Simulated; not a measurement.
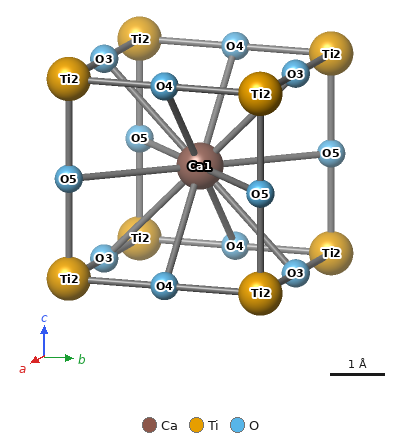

Fig. 1: The structure as given in the input (ball-and-stick view of the cell of the calculation, seen slightly off an axis; atoms are numbered from 1 in the order of the input). An atom can appear more than once, as a periodic image.

## From CaTiO3 to BaTiO3

System: CaTiO3 (Pm-3m, 5 atoms in the cell).
Method of run 1: DFT PBE, scalar-relativistic, plane waves, PAW, no spin polarisation.
System of run 2: BaTiO3 (Pm-3m, 5 atoms in the cell).

On run 1: The structure was made by swapping elements on the sites of another compound; it need not be a known phase. On run 2: The structure derives from a Materials Project entry. Text and figures count atoms from 1; the logs count them from 0 in places.

## The input, run 1
```yaml
crystal:
  lattice:
    - [3.8385669074, 0.0, 0.0]
    - [0.0, 3.8385669074, 0.0]
    - [0.0, 0.0, 3.8385669074]
  atoms:
    - { symbol: Ca, position: [0.5, 0.5, 0.5] }
    - { symbol: Ti, position: [0.0, 0.0, 0.0] }
    - { symbol: O, position: [0.5, 0.0, 0.0] }
    - { symbol: O, position: [0.0, 0.5, 0.0] }
    - { symbol: O, position: [0.0, 0.0, 0.5] }
basis:
  ecutwfc: 420
kpoints:
  mp_grid: { grid: [8, 8, 8] }
hamiltonian:
  xc: pbe
scf:
  occupations: { method: gaussian, width: 0.02 }
output:
  forces: true
  stress: true
  eigenvalues: true
relax:
  adjacent_minimum: "off"
  f_tol: 0.01
  max_steps: 60
  cell: { stress_tol: 0.1 }
```

Launched with:
```bash
dft run input.yaml --threads 2 --pin off --max-ram 5120MiB --backend cpu --events-out ev --progress --plain --runs-dir out
```

Hardware: 2 threads of Intel Xeon @ 2.50GHz (Skylake/Cascade Lake), 189 GiB of memory available, shared host.

## Output, shortened to warnings, some set-up lines, iterations and results (run 1)
```
Basis set: ecut = 420 eV, 1141 PW (Γ), exchange–correlation on 54×54×54 points (8 copies of the dense FFT grid, shifted against one another)
Symmetry: 48 space group operations
k-points: 35 of 512
Initial density: superposition of atomic densities (neutral atoms: chi_scale 0, normalization atom), corrected by the library's trained network
[...]
SCF iter   1: F=—  HF=-6026.785558 eV  |F-HF|=—  |Δ(HF+E_count)|=         —  Δρ=2.22e-3  dr2=1.63e-3  ethr=1.77e-3  ⟨swp⟩=7.0  Hψ=4579  notcnv=0
SCF iter   2: F=—  HF=-6026.785538 eV  |F-HF|=—  |Δ(HF+E_count)|=   2.01e-5  Δρ=1.00e-3  dr2=2.61e-4  ethr=4.09e-6  ⟨swp⟩=2.0  Hψ=1410  notcnv=0  defer=10
SCF iter   3: F=—  HF=-6026.785669 eV  |F-HF|=—  |Δ(HF+E_count)|=   1.32e-4  Δρ=1.58e-4  dr2=1.28e-5  ethr=6.53e-7  ⟨swp⟩=2.3  Hψ=1150  notcnv=0  defer=10
SCF iter   4: F=—  HF=-6026.786177 eV  |F-HF|=—  |Δ(HF+E_count)|=   5.08e-4  Δρ=4.09e-5  dr2=5.46e-7  ethr=3.19e-8  ⟨swp⟩=2.0  Hψ=1448  notcnv=0  defer=10
SCF iter   5: F=-6026.786177 eV  HF=-6026.786177 eV  |F-HF|=2.38e-9  |Δ(HF+E_count)|=   3.51e-7  Δρ=1.50e-5  dr2=8.75e-8  ethr=1.36e-9  ⟨swp⟩=2.0  Hψ=1352  notcnv=0  defer=10
[... 38 lines ...]
SCF iter   4: F=—  HF=-6026.824080 eV  |F-HF|=—  |Δ(HF+E_count)|=   1.09e-8  Δρ=2.45e-6  dr2=2.00e-9  ethr=6.14e-11  ⟨swp⟩=2.2  Hψ=1310  notcnv=0
SCF iter   5: F=-6026.824080 eV  HF=-6026.824080 eV  |F-HF|=6.28e-11  |Δ(HF+E_count)|=  2.61e-10  Δρ=4.65e-7  dr2=1.08e-10  ethr=4.99e-12  ⟨swp⟩=2.0  Hψ=1006  notcnv=0
SCF iter   6: F=-6026.824080 eV  HF=-6026.824080 eV  |F-HF|=7.28e-12  |Δ(HF+E_count)|=  9.09e-13  Δρ=1.93e-7  dr2=1.25e-11  ethr=1.00e-12  ⟨swp⟩=2.8  Hψ=2722  notcnv=0
SCF 6 converged in 6 iterations: F = -6026.824080 eV  dr2 = 1.25e-11
relax step   6: F+E_penalty+E_count = -6026.82408028 eV  Δ(F+E_penalty+E_count) = -4.678e-4 eV  max|allowed force component| = 3.320e-30 eV/Å  Δτ_max = 0.0000 Å  P = +0.017 …
basis re-selected at this cell: Δ(F+E_penalty+E_count) = -4.678e-4 eV, ΔP = +0.005 GPa vs the last step (what re-selecting the basis moved, of the pressure what is left beyond the Pulay correction that the steps carried, after the strain that the cell walked since its last selection, with what the …
SCF converged after 6 iterations
Free energy (F): -6026.824080 eV
Harris-Foulkes:  -6026.824080 eV  (|F-HF|=7.28e-12)
Internal energy: -6026.824080 eV  (E = F + TS)
E sigma→0 (E₀):  -6026.824080 eV
Fermi energy:    10.078311 eV
--- Per-component energies (eV) ---
  E_band       = -289.067217
  E_kinetic    = 1078.013635
  E_local      = -2479.452490  (includes V_loc(G=0)·N_el)
  E_nonlocal   = 208.883209
  E_hartree    = 910.737566
  E_xc         = -459.497942
  E_vxc        = -580.162260  (∫ρ·V_xc dr)
  E_paw        = -2377.140666  (= ΣΔE_a)
  E_vpaw       = -337.832072  (= ΣTr[D̂ρ^β])
  E_aug_tail   = 0.007577  (compensation charges beyond the density's cutoff)
  E_ewald      = -2908.374970
  E_smearing   = -0.000000  (= −TS)
  E_closure    = 0.000000  (closes the sum)
  Σ components = -6026.824080   (vs F -6026.824080, Δ=0.00e0)
--- Forces (eV/Å), atoms counted from 1 ---
  atom   1  Ca    -0.00000000     0.00000000     0.00000000
  atom   2  Ti     0.00000000     0.00000000    -0.00000000
  atom   3  O     -0.00000000    -0.00000000     0.00000000
  atom   4  O      0.00000000    -0.00000000    -0.00000000
  atom   5  O      0.00000000    -0.00000000    -0.00000000
  max |Σ_I F_I| component: 1.81e-30 eV/Å
--- Stress (GPa, compression-positive) ---
        0.017248       0.000000      -0.000000
        0.000000       0.017248      -0.000000
       -0.000000      -0.000000       0.017248
  P = ⅓ Tr σ = 0.0172 GPa (0.172 kbar)
--- Relaxed structure (4 steps of the walk, 4 accepted, 2 SCFs on fresh bases) ---
  F+E_penalty+E_count = -6026.82408028 eV   max|allowed force component| = 3.320e-30 eV/Å   (the final SCF, on the basis selected at the relaxed cell)
  cell:  # Å, volume = 58.5049 Å³
    - [3.8820768873190845, 1.4444474582904267e-34, -5.858036914177842e-34]
    - [-1.1234591342258877e-34, 3.8820768873190845, 0.0]
    - [-5.858036914177842e-34, 0.0, 3.8820768873190845]
  atoms:
    - { symbol: Ca, position: [0.5, 0.5, 0.5] }
[...]
```

The input of run 2 differs as follows (lines with − go, lines with + come):
```diff
-    - [3.8385669074, 0.0, 0.0]
-    - [0.0, 3.8385669074, 0.0]
-    - [0.0, 0.0, 3.8385669074]
+    - [4.0076816357, 0.0, 0.0]
+    - [0.0, 4.0076816357, 0.0]
+    - [0.0, 0.0, 4.0076816357]
-    - { symbol: Ca, position: [0.5, 0.5, 0.5] }
+    - { symbol: Ba, position: [0.5, 0.5, 0.5] }
-  f_tol: 0.01
-  max_steps: 60
-  cell: { stress_tol: 0.1 }
+  f_tol: 0.005
+  max_steps: 80
+  cell: { stress_tol: 0.05 }
```

Predict how the results change.

The total energies belong to different systems, so their difference says nothing on which is more stable or more accurate. The gap on the mesh goes from 1.89 to 1.78 eV. The volume per atom goes from 11.70 to 12.99 Å³. The SCF takes 41 iterations over all geometry steps against 36.

## Output, shortened to warnings, some set-up lines, iterations and results (run 2)
```
Basis set: ecut = 420 eV, 1237 PW (Γ), exchange–correlation on 54×54×54 points (8 copies of the dense FFT grid, shifted against one another)
Symmetry: 48 space group operations
k-points: 35 of 512
Initial density: superposition of atomic densities (neutral atoms: chi_scale 0, normalization atom), corrected by the library's trained network
[...]
SCF iter   1: F=—  HF=-10159.563053 eV  |F-HF|=—  |Δ(HF+E_count)|=         —  Δρ=1.60e-3  dr2=8.56e-4  ethr=1.77e-3  ⟨swp⟩=6.3  Hψ=4396  notcnv=0
SCF iter   2: F=—  HF=-10159.563329 eV  |F-HF|=—  |Δ(HF+E_count)|=   2.76e-4  Δρ=7.72e-4  dr2=2.11e-4  ethr=2.14e-6  ⟨swp⟩=2.0  Hψ=1872  notcnv=0  defer=10
SCF iter   3: F=—  HF=-10159.563460 eV  |F-HF|=—  |Δ(HF+E_count)|=   1.31e-4  Δρ=1.08e-4  dr2=1.32e-5  ethr=5.28e-7  ⟨swp⟩=2.8  Hψ=1368  notcnv=0  defer=14
SCF iter   4: F=—  HF=-10159.564229 eV  |F-HF|=—  |Δ(HF+E_count)|=   7.69e-4  Δρ=4.55e-5  dr2=1.10e-6  ethr=3.29e-8  ⟨swp⟩=2.0  Hψ=1499  notcnv=0  defer=14
SCF iter   5: F=-10159.564229 eV  HF=-10159.564229 eV  |F-HF|=3.15e-9  |Δ(HF+E_count)|=   6.89e-8  Δρ=8.17e-6  dr2=2.49e-8  ethr=2.76e-9  ⟨swp⟩=2.1  Hψ=1319  notcnv=0  …
[... 43 lines ...]
SCF iter   8: F=—  HF=-10159.566443 eV  |F-HF|=—  |Δ(HF+E_count)|=  1.22e-10  Δρ=2.18e-6  dr2=1.78e-9  ethr=2.33e-12  ⟨swp⟩=1.3  Hψ=891  notcnv=0
SCF iter   9: F=—  HF=-10159.566443 eV  |F-HF|=—  |Δ(HF+E_count)|=  2.04e-10  Δρ=7.24e-7  dr2=2.02e-10  ethr=2.33e-12  ⟨swp⟩=1.5  Hψ=1020  notcnv=0
SCF iter  10: F=-10159.566443 eV  HF=-10159.566443 eV  |F-HF|=1.82e-12  |Δ(HF+E_count)|=  2.55e-11  Δρ=2.72e-8  dr2=1.98e-13  ethr=1.00e-12  ⟨swp⟩=4.0  Hψ=3268  notcnv=0
SCF 6 converged in 10 iterations: F = -10159.566443 eV  dr2 = 1.98e-13
relax step   6: F+E_penalty+E_count = -10159.56644324 eV  Δ(F+E_penalty+E_count) = -1.819e-12 eV  max|allowed force component| = 5.407e-30 eV/Å  Δτ_max = 0.0000 Å  P = +0.002 …
basis re-selected at this cell: Δ(F+E_penalty+E_count) = -1.819e-12 eV, ΔP = +0.001 GPa vs the last step (what re-selecting the basis moved, of the pressure what is left beyond the Pulay correction that the steps carried, after the strain that the cell walked since its last selection, with what the …
SCF converged after 10 iterations
Free energy (F): -10159.566443 eV
Harris-Foulkes:  -10159.566443 eV  (|F-HF|=1.82e-12)
Internal energy: -10159.566443 eV  (E = F + TS)
E sigma→0 (E₀):  -10159.566443 eV
Fermi energy:    11.019503 eV
--- Per-component energies (eV) ---
  E_band       = -147.418703
  E_kinetic    = 968.483647
  E_local      = -2108.765818  (includes V_loc(G=0)·N_el)
  E_nonlocal   = 203.316020
  E_hartree    = 821.863221
  E_xc         = -491.133771
  E_vxc        = -545.683827  (∫ρ·V_xc dr)
  E_paw        = -6744.222804  (= ΣΔE_a)
  E_vpaw       = -308.502533  (= ΣTr[D̂ρ^β])
  E_aug_tail   = 0.007357  (compensation charges beyond the density's cutoff)
  E_ewald      = -2809.114294
  E_smearing   = -0.000000  (= −TS)
  E_closure    = 0.000000  (closes the sum)
  Σ components = -10159.566443   (vs F -10159.566443, Δ=0.00e0)
--- Forces (eV/Å), atoms counted from 1 ---
  atom   1  Ba    -0.00000000     0.00000000    -0.00000000
  atom   2  Ti     0.00000000    -0.00000000    -0.00000000
  atom   3  O     -0.00000000     0.00000000     0.00000000
  atom   4  O     -0.00000000    -0.00000000    -0.00000000
  atom   5  O     -0.00000000     0.00000000     0.00000000
  max |Σ_I F_I| component: 8.46e-30 eV/Å
--- Stress (GPa, compression-positive) ---
        0.001822      -0.000000      -0.000000
       -0.000000       0.001822       0.000000
       -0.000000       0.000000       0.001822
  P = ⅓ Tr σ = 0.0018 GPa (0.018 kbar)
--- Relaxed structure (4 steps of the walk, 4 accepted, 2 SCFs on fresh bases) ---
  F+E_penalty+E_count = -10159.56644324 eV   max|allowed force component| = 5.407e-30 eV/Å   (the final SCF, on the basis selected at the relaxed cell)
  cell:  # Å, volume = 64.9285 Å³
    - [4.019250933668644, 9.950638046000717e-34, -1.4444474582904269e-34]
    - [1.0913603018194335e-33, 4.019250933668644, -1.6049416203226965e-35]
    - [-1.4444474582904269e-34, -1.6049416203226965e-35, 4.019250933668644]
  atoms:
    - { symbol: Ba, position: [0.5, 0.5, 0.5] }
[...]
```

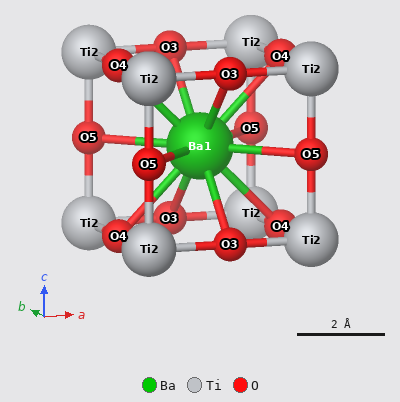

Fig. 2: The input structure of run 2 (ball-and-stick view of the cell of the calculation, seen slightly off an axis; atoms are numbered from 1 in the order of the input). An atom can appear more than once, as a periodic image.

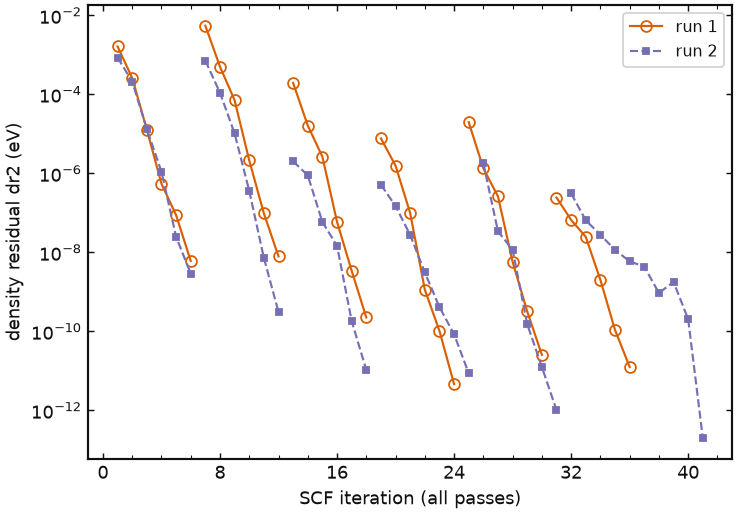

Fig. 3: Convergence of the two runs: density residual dr2 against the SCF iteration. A break in a curve parts two SCF passes. Run 1 takes 36 iterations in all, and run 2 takes 41.

## The two runs side by side

```csv
quantity,run 1,run 2
outcome,converged,converged
free energy per atom (eV),−1205.3648,−2031.9133
gap on the mesh (eV),1.89,1.78
pressure (GPa),0.02,0.00
volume per atom (Å³),11.70,12.99
largest force (eV/Å),0.000,0.000
SCF iterations,36,41
irreducible k-points,35,35
wall time (shared host),23 s,28 s
```
